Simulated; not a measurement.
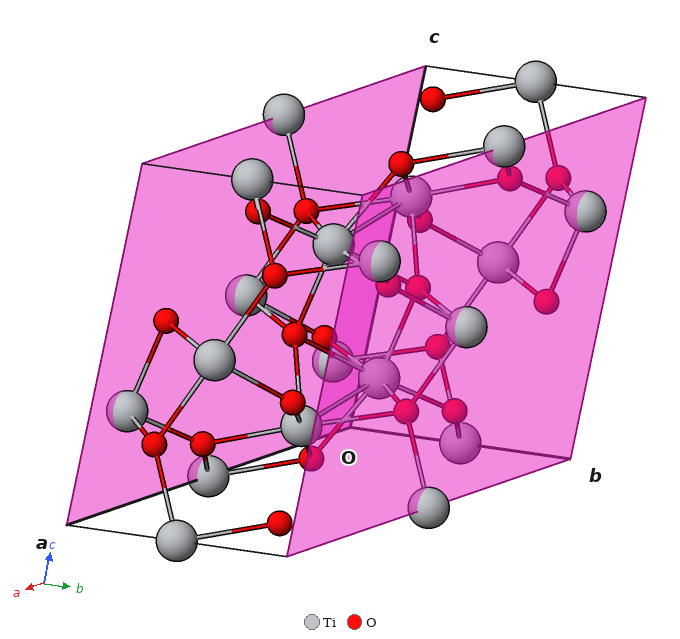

Crystal: Ti3O5, the input geometry of an electronic-structure calculation (not necessarily at equilibrium). Every member of one family of equally spaced planes, hx + ky + lz = a whole number, that cuts the unit cell is shaded (one member passes through the origin O). All values are computed from the atomic coordinates in the standard setting (tolerance 0.002 Å).

a = 10.115 Å, b = 5.074 Å, c = 7.182 Å, α = 90.00°, β = 112.03°, γ = 90.00°.

Q: Index the planes.

A: (0 1 0); the opposite sign names the same planes. The member next to the origin meets the axes a never, b at 1, c never.

Q: What is the spacing?

A: d = 5.074 Å.

Q: Which atoms of the cell lie in these planes (within 0.03 Å)?

A: 2 of the 12 Ti.

Timing: the calculation behind this (16 atoms in its input) took 3.5 s of wall time on 2 threads of Arm Neoverse V2, with a peak memory of 0.58 GiB. The host was shared, and the program was a development build.
